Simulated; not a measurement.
# Run report: VS, single-point calculation (part 2 of 2)

VS (P6₃/mmc, 8 atoms in the cell); DFT PBE+U, scalar-relativistic, plane waves, PAW, Ueff = 6 eV on V atom 1 d; Ueff = 6 eV on V atom 2 d; Ueff = 6 eV on V atom 5 d; Ueff = 6 eV on V atom 6 d, spin-polarised; cutoff 420 eV, 7×7×7 k-mesh, Gaussian smearing of 0.05 eV, collinear spins. The structure derives from an entry of the Crystallography Open Database. It belongs to a series of runs on one base structure; here: random orbitals: harmonics, high filling.

Output, continued
```
--- Band table (eV; the first three rows and the last of 200) ---
  k-point 0 ↑: bands = ["-50.6089", "-50.5638", "-48.3792", "-48.0063", "-24.6659", "-24.5510", "-24.5108", "-24.4954", "-24.4659", "-24.3993", "-22.7690", "-22.2228", "-22.0843", "-22.0211", "-21.9811", "-21.8393", "-1.3911", "0.4575", "0.7611", "0.8146", "6.2263", "6.3471", "8.4912", "8.5400", "8.8836", "9.4499", "9.6118", "10.3719", "10.4653", "11.0739", "11.1256", "11.2326", "11.3869", "11.9684", "12.2851", "12.8490", "12.8731", "12.8762", "15.5684", "15.9510", "16.0478", "17.7505", "17.8195", "17.8434", "17.8512", "18.3001", "18.7701", "18.8210", "19.5634", "19.7034", "19.7286", "20.0572", "20.1033"]
  k-point 1 ↑: bands = ["-50.6077", "-50.5636", "-48.3796", "-48.0069", "-24.6541", "-24.5500", "-24.5100", "-24.4965", "-24.4668", "-24.4128", "-22.7639", "-22.2226", "-22.0820", "-22.0246", "-21.9840", "-21.8394", "-1.3220", "0.3283", "0.7678", "0.8179", "6.3742", "6.4508", "8.0588", "8.5437", "9.2651", "9.5563", "9.6587", "10.3902", "10.5156", "10.8659", "11.1455", "11.2338", "11.3601", "11.9911", "12.1105", "12.6880", "12.7467", "12.7635", "15.7170", "16.1317", "16.2696", "17.6285", "17.8253", "17.8413", "17.9254", "18.4747", "18.7216", "18.8148", "19.5474", "19.6375", "19.7555", "19.8191", "19.9765"]
  k-point 2 ↑: bands = ["-50.6050", "-50.5634", "-48.3806", "-48.0084", "-24.6207", "-24.5475", "-24.5079", "-24.4999", "-24.4689", "-24.4490", "-22.7523", "-22.2223", "-22.0755", "-22.0351", "-21.9897", "-21.8397", "-1.1207", "-0.0017", "0.7876", "0.8238", "6.5017", "7.0045", "7.5226", "8.5287", "9.6285", "9.7953", "9.8246", "10.3142", "10.5789", "10.6596", "10.9077", "11.2283", "11.2692", "11.9510", "12.0571", "12.2917", "12.4789", "12.5322", "16.0689", "16.5678", "16.8109", "17.4691", "17.7935", "17.9106", "18.2051", "18.2976", "18.7528", "18.8954", "19.0820", "19.3996", "19.4914", "19.6957", "19.7734"]
  k-point 99 ↓: bands = ["-50.8701", "-50.5418", "-48.0866", "-48.0634", "-24.9355", "-24.8237", "-24.6943", "-24.5127", "-24.4872", "-24.4784", "-22.1007", "-22.0636", "-22.0566", "-22.0393", "-22.0374", "-22.0274", "0.2908", "0.5355", "0.8067", "0.9172", "7.2552", "7.4404", "7.4819", "7.7770", "8.3102", "8.7102", "8.9881", "9.5023", "9.8038", "9.9264", "10.1239", "10.2025", "11.2920", "11.3198", "11.4935", "11.7470", "12.3530", "14.3474", "16.2626", "16.5390", "17.1520", "17.3800", "18.0877", "18.1340", "18.4360", "18.5331", "18.9407", "19.2078", "19.5413", "19.7309", "20.1838", "20.1908", "20.7322"]
Occupation matrices written to [file]
--- Löwdin populations: 8 sites ---
  site symbol       q [e]    m [muB]
     0      V     12.2394     2.8934
     1      V     12.2398     2.9153
     2      S      6.6749    -0.0203
     3      S      6.6453    -0.0108
     4      V     12.2588    -2.9610
     5      V     12.1239    -2.7670
     6      S      6.6453    -0.0108
     7      S      6.6749    -0.0203
  spilling = 0.006547 (of n_electrons = 76.000000)
--- Occupation matrices: 4 shells (run DFT+U table (all-electron-ortho-atomic); ε = 8.00e-3) ---
  V0 d_3D: site group D3d (-3m); on the run's cell C2h (2/m)
  V0 d_3D up     Tr n = 3.3198  λ = 0.197 0.202 0.969 0.970 0.981  [2× xz 0.35 Eg(1.00)/Ag(0.50) | 2× xy 0.35 Eg(0.83)/Ag(0.50) | z2 0.65 A1g(0.65)/Ag(1.00)]
  V0 d_3D dn     Tr n = 0.4503  λ = 0.034 0.046 0.051 0.151 0.169  [x2-y2 0.69 Eg(0.96)/Ag(1.00) | 2× z2 0.48 Eg(0.52)/Ag(0.50) | xz 0.74 Eg(1.00)/Bg(1.00) | yz 0.72 Eg(1.00)/Ag(1.00)]
  specified occupation → V0 d_3D up: matrix, ‖Δ‖_F = 1.2457, Tr Δ = -0.3698, displaced = 1.2163, d_λ = 0.2544; orbital distance = 1.4258
  specified occupation → V0 d_3D dn: matrix, ‖Δ‖_F = 0.2028, Tr Δ = -0.3503, displaced = 0.1751, d_λ = 0.2028; orbital distance = 0.0000
  V1 d_3D: site group D3d (-3m); on the run's cell C2h (2/m)
  V1 d_3D up     Tr n = 3.3289  λ = 0.203 0.205 0.969 0.970 0.981  [2× xz 0.35 Eg(1.00)/Ag(0.50) | 2× xy 0.35 Eg(0.82)/Ag(0.50) | z2 0.63 A1g(0.63)/Ag(1.00)]
  V1 d_3D dn     Tr n = 0.4396  λ = 0.034 0.039 0.052 0.154 0.161  [2× xy 0.36 Eg(0.97)/Ag(0.50) | z2 0.93 A1g(0.93)/Ag(1.00) | 2× xz 0.36 Eg(1.00)/Ag(0.50)]
  specified occupation → V1 d_3D up: matrix, ‖Δ‖_F = 1.2453, Tr Δ = -0.3789, displaced = 1.2153, d_λ = 0.2607; orbital distance = 1.4274
  specified occupation → V1 d_3D dn: matrix, ‖Δ‖_F = 0.1984, Tr Δ = -0.3396, displaced = 0.1698, d_λ = 0.1984; orbital distance = 0.0000
  V4 d_3D: site group D3d (-3m); on the run's cell C2h (2/m)
  V4 d_3D up     Tr n = 0.4277  λ = 0.033 0.039 0.052 0.150 0.153  [2× xy 0.37 Eg(0.99)/Ag(0.50) | z2 0.98 A1g(0.98)/Ag(1.00) | 2× yz 0.37 Eg(1.00)/Ag(0.50)]
  V4 d_3D dn     Tr n = 3.3589  λ = 0.208 0.251 0.952 0.970 0.978  [yz 0.69 Eg(1.00)/Ag(1.00) | xz 0.67 Eg(1.00)/Bg(1.00) | z2 0.99 A1g(0.99)/Ag(1.00) | 2× x2-y2 0.34 Eg(0.99)/Ag(0.50)]
  specified occupation → V4 d_3D up: matrix, ‖Δ‖_F = 0.1904, Tr Δ = -0.3277, displaced = 0.1638, d_λ = 0.1904; orbital distance = 0.0000
  specified occupation → V4 d_3D dn: matrix, ‖Δ‖_F = 1.2423, Tr Δ = -0.4089, displaced = 1.2104, d_λ = 0.2985; orbital distance = 1.4256
  V5 d_3D: site group D3d (-3m); on the run's cell C2h (2/m)
  V5 d_3D up     Tr n = 0.4497  λ = 0.038 0.042 0.060 0.144 0.166  [2× xy 0.37 Eg(1.00)/Ag(0.50) | z2 1.00 A1g(1.00)/Ag(1.00) | xz 0.75 Eg(1.00)/Bg(1.00) | yz 0.73 Eg(1.00)/Ag(1.00)]
  V5 d_3D dn     Tr n = 3.1987  λ = 0.088 0.210 0.959 0.969 0.973  [z2 0.67 A1g(0.67)/Ag(1.00) | yz 0.60 Eg(1.00)/Ag(1.00) | xz 0.60 Eg(1.00)/Bg(1.00) | 2× xy 0.30 Eg(0.84)/Ag(0.50)]
  specified occupation → V5 d_3D up: matrix, ‖Δ‖_F = 0.1976, Tr Δ = -0.3497, displaced = 0.1749, d_λ = 0.1976; orbital distance = 0.0000
  specified occupation → V5 d_3D dn: matrix, ‖Δ‖_F = 1.0399, Tr Δ = -0.2487, displaced = 0.7786, d_λ = 0.2019; orbital distance = 1.1874
  Tr n, λ and their labels are of the run-group-symmetrised matrices; stabiliser: 4 of 32 elements of G0×{1,Θ} (closed), max defect 1.9e-15 at τ = 1.7e-3
```

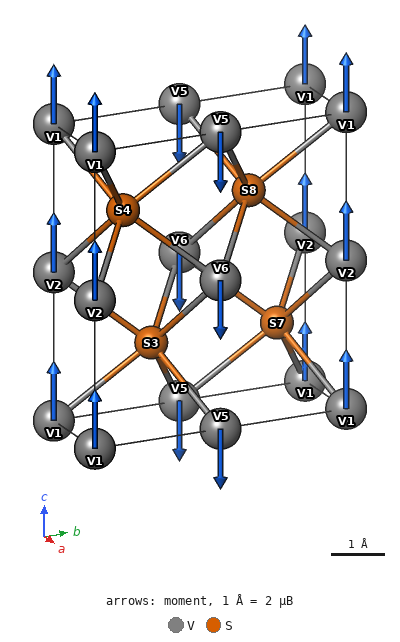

Figure 1. Magnetic moments of the sites as blue arrows (ball-and-stick view of the cell of the calculation, seen slightly off an axis; atoms are numbered from 1 in the order of the input); small moments hardly show. The run is collinear, so the axis drawn is arbitrary. Site moments: V5 (−2.40 μB); V2 (2.37 μB); V1 (2.35 μB); V6 (−2.34 μB). They are counted near the atoms and needn't add up to the moment of the cell.

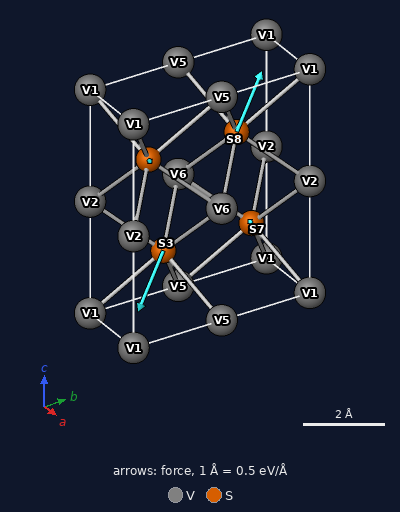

Figure 2. Forces on the atoms as teal arrows (ball-and-stick view of the cell of the calculation, seen slightly off an axis; atoms are numbered from 1 in the order of the input). The largest act on S3, S8 (0.85 eV/Å). The geometry is not a stationary point of this energy.

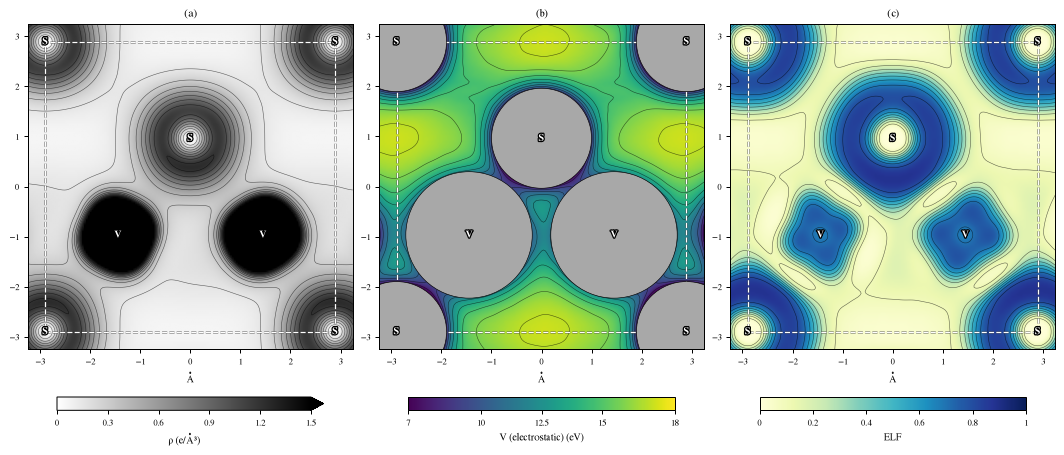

Figure 3. (a) valence pseudo-density; (b) electrostatic potential energy of an electron; (c) electron localisation function on the (010) plane of the conventional cell of the magnetic structure. Grey discs, where drawn, cover atomic cores. The plane passes through S and V nuclei. V–S (2.41 Å): ρ is about 0.42 e/Å³ halfway; the ELF is about 0.40 at the midpoint. Away from the nuclei the density in this plane falls to 0.06 e/Å³ at its lowest. The strong features right at V lie inside the PAW spheres (semicore, d or f shells) and say nothing about bonding. Outside the cores the potential energy rises away from the atoms and is highest about 1.9 Å from the nearest atoms; outside the discs it spans about 10 eV, and its zero is arbitrary. The plotted fields are those of the smooth pseudo-waves, so they aren't physical inside the PAW spheres.

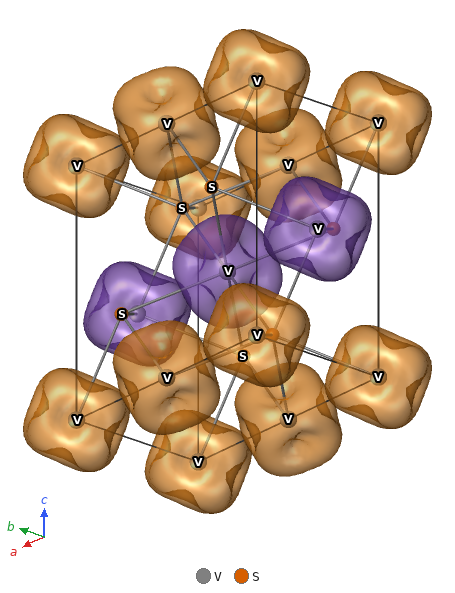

Figure 4. Isosurfaces of the magnetisation density (up minus down) at +0.1 (orange) and −0.1 e/Å³ (purple), seen at an oblique angle. Sticks mark near contacts. The outline is the cell set on symmetry axes of the magnetic structure. The cell of the calculation (8 atoms) carries 0.0 μB net.

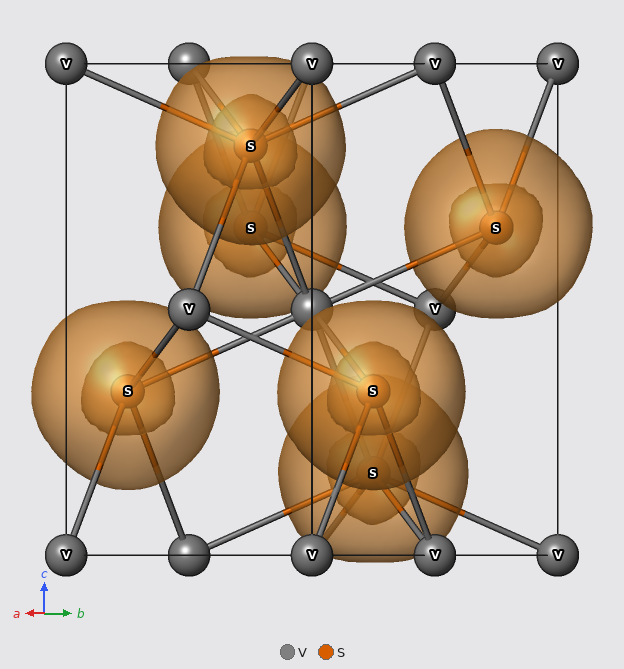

Figure 5. Isosurface of the electron localisation function at 0.7 (orange), seen along [110]. Only the valence region is drawn (cores and ρ < 0.01 e/Å³ removed). Sticks mark near contacts. The outline is the cell set on symmetry axes of the magnetic structure. Values along some short contacts: V–S (2.41 Å): the ELF is about 0.40 at the midpoint.

This output came from the following input.

Input
```yaml
crystal:
  lattice:
    - [3.33999779, 0.0, 0.0]
    - [-3.33999778, 5.78504586, 0.0]
    - [0.0, 0.0, 5.78499981]
  atoms:
    - { symbol: V, position: [0.0, 0.0, 0.0], spin: 3.0 }
    - { symbol: V, position: [0.0, 0.0, 0.5], spin: 3.0 }
    - { symbol: S, position: [0.3333333333, 0.3333333334, 0.25] }
    - { symbol: S, position: [0.6666666667, 0.1666666666, 0.75] }
    - { symbol: V, position: [0.0, 0.5, 0.0], spin: -3.0 }
    - { symbol: V, position: [0.0, 0.5, 0.5], spin: -3.0 }
    - { symbol: S, position: [0.3333333333, 0.8333333333, 0.25] }
    - { symbol: S, position: [0.6666666667, 0.6666666666, 0.75] }
basis:
  ecutwfc: 420
  ecutrho_ratio: 4
kpoints:
  mp_grid: { grid: [7, 7, 7] }
hamiltonian:
  xc: pbe
  hubbard:
    sites:
      - { site: 0, l: d, u_eff: 6.0, starting_ns: [{ spin: up, occupation_matrix: s0up }, { spin: down, occupation_matrix: s0down }] }
      - { site: 1, l: d, u_eff: 6.0, starting_ns: [{ spin: up, occupation_matrix: s1up }, { spin: down, occupation_matrix: s1down }] }
      - { site: 4, l: d, u_eff: 6.0, starting_ns: [{ spin: up, occupation_matrix: s4up }, { spin: down, occupation_matrix: s4down }] }
      - { site: 5, l: d, u_eff: 6.0, starting_ns: [{ spin: up, occupation_matrix: s5up }, { spin: down, occupation_matrix: s5down }] }
    occupation_matrices:
      s0up:
        matrix:
          - [0.97, 0.0, 0.0, 0.0, 0.0]
          - [0.0, 0.97, 0.0, 0.0, 0.0]
          - [0.0, 0.0, 0.02, 0.0, 0.0]
          - [0.0, 0.0, 0.0, 0.97, 0.0]
          - [0.0, 0.0, 0.0, 0.0, 0.02]
      s0down:
        matrix:
          - [0.02, 0.0, 0.0, 0.0, 0.0]
          - [0.0, 0.02, 0.0, 0.0, 0.0]
          - [0.0, 0.0, 0.02, 0.0, 0.0]
          - [0.0, 0.0, 0.0, 0.02, 0.0]
          - [0.0, 0.0, 0.0, 0.0, 0.02]
      s1up:
        matrix:
          - [0.97, 0.0, 0.0, 0.0, 0.0]
          - [0.0, 0.97, 0.0, 0.0, 0.0]
          - [0.0, 0.0, 0.02, 0.0, 0.0]
          - [0.0, 0.0, 0.0, 0.97, 0.0]
          - [0.0, 0.0, 0.0, 0.0, 0.02]
      s1down:
        matrix:
          - [0.02, 0.0, 0.0, 0.0, 0.0]
          - [0.0, 0.02, 0.0, 0.0, 0.0]
          - [0.0, 0.0, 0.02, 0.0, 0.0]
          - [0.0, 0.0, 0.0, 0.02, 0.0]
          - [0.0, 0.0, 0.0, 0.0, 0.02]
      s4up:
        matrix:
          - [0.02, 0.0, 0.0, 0.0, 0.0]
          - [0.0, 0.02, 0.0, 0.0, 0.0]
          - [0.0, 0.0, 0.02, 0.0, 0.0]
          - [0.0, 0.0, 0.0, 0.02, 0.0]
          - [0.0, 0.0, 0.0, 0.0, 0.02]
      s4down:
        matrix:
          - [0.97, 0.0, 0.0, 0.0, 0.0]
          - [0.0, 0.02, 0.0, 0.0, 0.0]
          - [0.0, 0.0, 0.97, 0.0, 0.0]
          - [0.0, 0.0, 0.0, 0.02, 0.0]
          - [0.0, 0.0, 0.0, 0.0, 0.97]
      s5up:
        matrix:
          - [0.02, 0.0, 0.0, 0.0, 0.0]
          - [0.0, 0.02, 0.0, 0.0, 0.0]
          - [0.0, 0.0, 0.02, 0.0, 0.0]
          - [0.0, 0.0, 0.0, 0.02, 0.0]
          - [0.0, 0.0, 0.0, 0.0, 0.02]
      s5down:
        matrix:
          - [0.02, 0.0, 0.0, 0.0, 0.0]
          - [0.0, 0.97, 0.0, 0.0, 0.0]
          - [0.0, 0.0, 0.97, 0.0, 0.0]
          - [0.0, 0.0, 0.0, 0.02, 0.0]
          - [0.0, 0.0, 0.0, 0.0, 0.97]
    ns_hold: { iters: 5 }
scf:
  occupations: { method: gaussian, width: 0.05 }
  lower_state_search: "off"
  max_iter: 150
output:
  forces: true
  stress: true
  eigenvalues: true
  populations: true
  hubbard:
    sites:
      - { site: 0, l: d }
      - { site: 1, l: d }
      - { site: 4, l: d }
      - { site: 5, l: d }
  write_density: true
  write_potential: true
  elf: true
  volumetric_format: npy
magnetization:
  spin_polarized: true
```

Launched with:
```bash
dft run input.yaml --threads 4 --pin off --max-ram 6144MiB --backend cpu --events-out ev --progress --plain --runs-dir out
```

Summary

| quantity | value |
| --- | --- |
| outcome | converged |
| space group (tolerance 0.01 Å) | P6₃/mmc (194) |
| electrons treated | 76 |
| free energy | −15249.6259 eV |
| Fermi energy | 15.123 eV |
| gap on the k-point mesh | 0.32 eV |
| net moment of the cell | 0.00 μB |
| integrated absolute moment | 11.65 μB |
| pressure | 41.64 GPa |
| largest force (length of the vector) | 0.848 eV/Å |
| hardware | 4 threads of Arm Neoverse V1, 24 GiB of memory available, shared host |
| wall time | 1.7 min (CPU time 6.6 min) |
| peak memory | 1.3 GiB |

Notes

The program warns: the typed occupations were not kept; the occupation matrices lower the symmetry. The cell is under a pressure of 42 GPa at this level, so it is not at its volume of zero pressure.
